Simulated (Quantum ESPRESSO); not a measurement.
## WSi2: relaxation of cell and atoms (part 3 of 3)

The same run, continued: WSi2 (I4/mmm, 3 atoms in the cell); Kohn-Sham DFT of a periodic cell, PBEsol with D3(BJ), GBRV 1.5 PBEsol, no spin polarisation (Quantum ESPRESSO 7.5); cutoff 761.92 eV, 12×12×12 k-mesh, fermi-dirac of 0.05 eV. The structure derives from an entry of the Crystallography Open Database.

Geometry of the input (Å; fractional positions):
```
-1.6069  1.6069  3.9150
1.6069  -1.6069  3.9150
1.6069  1.6069  -3.9150
W  0.0000  0.0000  0.0000
Si 0.6653  0.6653  -0.0000
Si 0.3347  0.3347  0.0000
```

**Log, continued**
```
     atom    1 type  1   force =     0.00000000    0.00000000    0.00000000
     atom    2 type  2   force =    -0.00000000   -0.00000000    0.00000876
     atom    3 type  2   force =     0.00000000   -0.00000000   -0.00000876

     Total force =     0.000012     Total SCF correction =     0.000000

     Computing stress (Cartesian axis) and pressure

     negative rho (up, down):  6.689E-02 0.000E+00
          total   stress  (Ry/bohr**3)                   (kbar)     P=        0.00
   0.00000045   0.00000000   0.00000000            0.07        0.00        0.00
  -0.00000000   0.00000045   0.00000000           -0.00        0.07        0.00
   0.00000000   0.00000000  -0.00000081            0.00        0.00       -0.12

     Energy error            =      1.8E-08 Ry
     Gradient error          =      8.8E-06 Ry/Bohr
     Cell gradient error     =      1.2E-01 kbar

     bfgs converged in   6 scf cycles and   5 bfgs steps
     (criteria: energy <  1.0E-05 Ry, force <  4.0E-04 Ry/Bohr, cell <  3.0E-01 kbar)

     End of BFGS Geometry Optimization

     Final enthalpy           =    -178.3758442547 Ry

     File ./tmp/pwscf.bfgs deleted, as requested
Begin final coordinates
     new unit-cell volume =    264.30331 a.u.^3 (    39.16571 Ang^3 )
     density =     10.17589 g/cm^3

CELL_PARAMETERS (angstrom)
  -1.587950291   1.587950291   3.883043094
   1.587950291  -1.587950291   3.883043094
   1.587950291   1.587950291  -3.883043094

ATOMIC_POSITIONS (angstrom)
W               -0.0000000000       -0.0000000000        0.0000000000
Si              -0.0000000000       -0.0000000000        5.1716915979
Si               0.0000000000        0.0000000000        2.5943945903
End final coordinates

     Final scf calculation at the relaxed structure.
     The G-vectors are recalculated for the final unit cell
     Results may differ from those at the preceding step.

     G-vector sticks info
     --------------------
     sticks:   dense  smooth     PW     G-vecs:    dense   smooth      PW
     Sum        2225    1111    401                42249    14927    3293

     Using Slab Decomposition

     bravais-lattice index     =            0
     lattice parameter (alat)  =       8.5542  a.u.
     unit-cell volume          =     264.3033 (a.u.)^3
     number of atoms/cell      =            3
     number of atomic types    =            2
     number of electrons       =        22.00
     number of Kohn-Sham states=           18
     kinetic-energy cutoff     =      56.0000  Ry
     charge density cutoff     =     448.0000  Ry
     scf convergence threshold =      6.0E-12
     mixing beta               =       0.5000
     number of iterations used =            8  plain     mixing
     press convergence thresh. =      3.0E-01
     Exchange-correlation= SLA  PW   PSX  PSC
                           (   1   4  10   8   0   0   0)

     celldm(1)=   8.554239  celldm(2)=   0.000000  celldm(3)=   0.000000
     celldm(4)=   0.000000  celldm(5)=   0.000000  celldm(6)=   0.000000

     crystal axes: (cart. coord. in units of alat)
               a(1) = (  -0.350796   0.350796   0.857807 )
               a(2) = (   0.350796  -0.350796   0.857807 )
               a(3) = (   0.350796   0.350796  -0.857807 )

     reciprocal axes: (cart. coord. in units 2 pi/alat)
               b(1) = (  0.000000  1.425331  0.582882 )
               b(2) = (  1.425331  0.000000  0.582882 )
               b(3) = (  1.425331  1.425331  0.000000 )

     PseudoPot. # 1 for W  read from file:
     w_pbesol_v1.2.uspp.F.UPF
     Pseudo is Ultrasoft + core correction, Zval = 14.0
     Generated by new atomic code, or converted to UPF format
     Using radial grid of  923 points,  8 beta functions with:
                l(1) =   0
                l(2) =   0
                l(3) =   0
                l(4) =   1
                l(5) =   1
                l(6) =   2
                l(7) =   2
                l(8) =   3
     Q(r) pseudized with  6 coefficients,  rinner =    1.350   1.350   1.350
                                                       1.350   1.350   1.350
                                                       1.350

     PseudoPot. # 2 for Si read from file:
     si_pbesol_v1.uspp.F.UPF
     Pseudo is Ultrasoft + core correction, Zval =  4.0
     Generated by new atomic code, or converted to UPF format
     Using radial grid of  899 points,  6 beta functions with:
                l(1) =   0
                l(2) =   0
                l(3) =   1
                l(4) =   1
                l(5) =   2
                l(6) =   2
     Q(r) pseudized with  8 coefficients,  rinner =    0.900   0.900   0.900
                                                       0.900   0.900

     atomic species   valence    mass     pseudopotential
     W                14.00   183.84000     W ( 1.00)
     Si                4.00    28.08500     Si( 1.00)

     16 Sym. Ops., with inversion, found

   Cartesian axes

     site n.     atom                  positions (alat units)
         1        W      tau(   1) = (  -0.0000000  -0.0000000   0.0000000  )
         2        Si     tau(   2) = (  -0.0000000  -0.0000000   1.1424839  )
         3        Si     tau(   3) = (   0.0000000   0.0000000   0.5731305  )

     --------------------------------------------
     DFT-D3 Dispersion Correction (3-body terms):
     --------------------------------------------
       Reference C6 values for interpolation:

         atom   Coordination number   C6
         Si         0.000           635.71
         Si         0.951           540.53
         Si         1.944           466.25
         Si         2.941           443.01
         Si         3.868           299.55
         W          0.000          1628.72
         W          1.929          1086.81
         W         10.915           796.19

       Values used:

         atom   Coordination number  R0_AB[au]  C6      C8
         W         12.226            3.766    796.19 128250.55
         Si         9.060            3.583    299.55  21425.58
         Si         9.060            3.583    299.55  21425.58

         Molecular C6 ( Ry / a.u.^6 ) =      3941.47

     number of k points=   163  Fermi-Dirac smearing, width (Ry)=  0.0037

     Number of k-points >= 100: set verbosity='high' to print them.

     Dense  grid:    42249 G-vectors     FFT dimensions: (  60,  60,  60)

     Smooth grid:    14927 G-vectors     FFT dimensions: (  45,  45,  45)

     Initial potential from superposition of free atoms

     starting charge      21.8984, renormalised to      22.0000

     negative rho (up, down):  6.139E-02 0.000E+00
     Starting wfcs are   21 randomized atomic wfcs

     Self-consistent Calculation

     iteration #  1     ecut=    56.00 Ry     beta= 0.50
     Davidson diagonalization with overlap
     c_bands:  1 eigenvalues not converged
     c_bands:  1 eigenvalues not converged
     c_bands:  1 eigenvalues not converged
     c_bands:  1 eigenvalues not converged
     c_bands:  1 eigenvalues not converged
     ethr =  1.00E-06,  avg # of iterations = 15.3

     negative rho (up, down):  6.411E-02 0.000E+00

     total energy              =    -178.37318405 Ry
     estimated scf accuracy    <       0.04532422 Ry

     iteration #  2     ecut=    56.00 Ry     beta= 0.50
     Davidson diagonalization with overlap
     ethr =  2.06E-04,  avg # of iterations =  1.9

     negative rho (up, down):  6.605E-02 0.000E+00

     total energy              =    -178.37421562 Ry
     estimated scf accuracy    <       0.00949274 Ry

     iteration #  3     ecut=    56.00 Ry     beta= 0.50
     Davidson diagonalization with overlap
     ethr =  4.31E-05,  avg # of iterations =  2.0

     negative rho (up, down):  6.686E-02 0.000E+00

     total energy              =    -178.37523386 Ry
     estimated scf accuracy    <       0.00397944 Ry

     iteration #  4     ecut=    56.00 Ry     beta= 0.50
     Davidson diagonalization with overlap
     ethr =  1.81E-05,  avg # of iterations =  1.7

     negative rho (up, down):  6.710E-02 0.000E+00

     total energy              =    -178.37582970 Ry
     estimated scf accuracy    <       0.00007597 Ry

     iteration #  5     ecut=    56.00 Ry     beta= 0.50
     Davidson diagonalization with overlap
     ethr =  3.45E-07,  avg # of iterations =  3.2

     negative rho (up, down):  6.695E-02 0.000E+00

     total energy              =    -178.37583698 Ry
     estimated scf accuracy    <       0.00000701 Ry

     iteration #  6     ecut=    56.00 Ry     beta= 0.50
     Davidson diagonalization with overlap
     ethr =  3.19E-08,  avg # of iterations =  2.0

     negative rho (up, down):  6.692E-02 0.000E+00

     total energy              =    -178.37583776 Ry
     estimated scf accuracy    <       0.00000014 Ry

     iteration #  7     ecut=    56.00 Ry     beta= 0.50
     Davidson diagonalization with overlap
     ethr =  6.39E-10,  avg # of iterations =  4.0

     negative rho (up, down):  6.690E-02 0.000E+00

     total energy              =    -178.37583782 Ry
     estimated scf accuracy    <          8.5E-09 Ry

     iteration #  8     ecut=    56.00 Ry     beta= 0.50
     Davidson diagonalization with overlap
     ethr =  3.87E-11,  avg # of iterations =  3.3

     negative rho (up, down):  6.690E-02 0.000E+00

     total energy              =    -178.37583782 Ry
     estimated scf accuracy    <          7.0E-10 Ry

     iteration #  9     ecut=    56.00 Ry     beta= 0.50
     Davidson diagonalization with overlap
     ethr =  3.18E-12,  avg # of iterations =  2.8

     negative rho (up, down):  6.690E-02 0.000E+00

     total energy              =    -178.37583782 Ry
     estimated scf accuracy    <          6.8E-12 Ry

     iteration # 10     ecut=    56.00 Ry     beta= 0.50
     Davidson diagonalization with overlap
     ethr =  1.00E-13,  avg # of iterations =  2.8

     negative rho (up, down):  6.690E-02 0.000E+00

     End of self-consistent calculation

     Number of k-points >= 100: set verbosity='high' to print the bands.

     the Fermi energy is    17.2873 ev

!    total energy              =    -178.37583782 Ry
     estimated scf accuracy    <          3.6E-13 Ry
     smearing contrib. (-TS)   =      -0.00012852 Ry
     internal energy E=F+TS    =    -178.37570930 Ry

     The total energy is F=E-TS. E is the sum of the following terms:
     one-electron contribution =     -28.32713852 Ry
     hartree contribution      =      26.73419410 Ry
     xc contribution           =     -50.04618823 Ry
     ewald contribution        =    -126.62451046 Ry
     DFT-D3 Dispersion         =      -0.11206620 Ry

     convergence has been achieved in  10 iterations

     negative rho (up, down):  6.690E-02 0.000E+00

     Forces acting on atoms (cartesian axes, Ry/au):

     atom    1 type  1   force =    -0.00000000   -0.00000000   -0.00000000
     atom    2 type  2   force =    -0.00000000   -0.00000000    0.00000833
     atom    3 type  2   force =     0.00000000    0.00000000   -0.00000833

     Total force =     0.000012     Total SCF correction =     0.000000

     Computing stress (Cartesian axis) and pressure

     negative rho (up, down):  6.690E-02 0.000E+00
          total   stress  (Ry/bohr**3)                   (kbar)     P=       -0.08
  -0.00000012  -0.00000000  -0.00000000           -0.02       -0.00       -0.00
  -0.00000000  -0.00000012  -0.00000000           -0.00       -0.02       -0.00
  -0.00000000  -0.00000000  -0.00000135           -0.00       -0.00       -0.20

=------------------------------------------------------------------------------=
   JOB DONE.
=------------------------------------------------------------------------------=
```

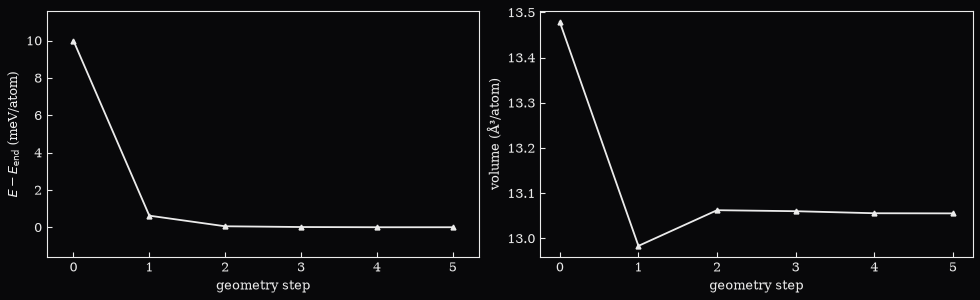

**Figure 1.** Progress of the relaxation, step by step (steps are counted from 0).

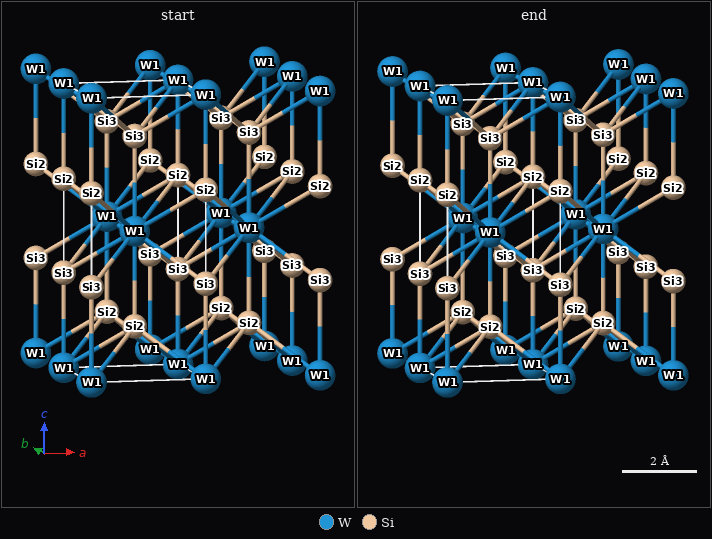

**Figure 2.** Before (left) and after (right) the relaxation, at one scale (ball-and-stick view of the cell 2 times as large as that of the calculation, set on its symmetry axes, repeated 2 × 2 × 1, seen slightly off an axis). The largest moves relative to the cell, 0.005 Å, are those of Si2 and Si3. W stays in place. The drawn cell changes as follows: a = b 3.214 → 3.176 Å (−1.2 %), c 7.830 → 7.766 Å (−0.8 %); the volume changes by −3.1 %. Among the contacts that change: W1–Si2 2.615 → 2.589 Å. The space group stays I4/mmm (No. 139). After 5 geometry steps the energy has fallen by 10.0 meV per atom. Largest force component: 0.023 eV/Å at the start, 0.00022 eV/Å at the end. (Atoms are counted from 1 in the order of the input.)

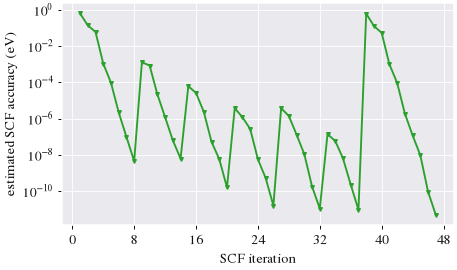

**Figure 3.** Convergence of the self-consistent field: estimated SCF accuracy against the iteration. The field takes 47 iterations in all.

**Summary**

| quantity | value |
| --- | --- |
| outcome | converged |
| space group (tolerance 0.01 Å) | I4/mmm (139) |
| electrons treated | 22 |
| free energy | −2426.9269 eV |
| Fermi energy | 17.287 eV |
| gap on the k-point mesh | none (metallic) |
| pressure | −0.01 GPa |
| final volume | 39.17 Å³ |
| largest force (length of the vector) at the end | under 0.001 eV/Å |
| final cell | a = 4.486 Å, b = 4.486 Å, c = 4.486 Å, α = 138.53°, β = 138.53°, γ = 60.08° |
| wall time | 9.8 min (CPU time 20 min) |
| peak memory | 0.54 GiB |

**Notes**

Notes on the run: negative rho. Spin–orbit coupling is left out, which matters for W.

Hardware: 2 MPI ranks of Arm Neoverse V1. The host was shared with other jobs.
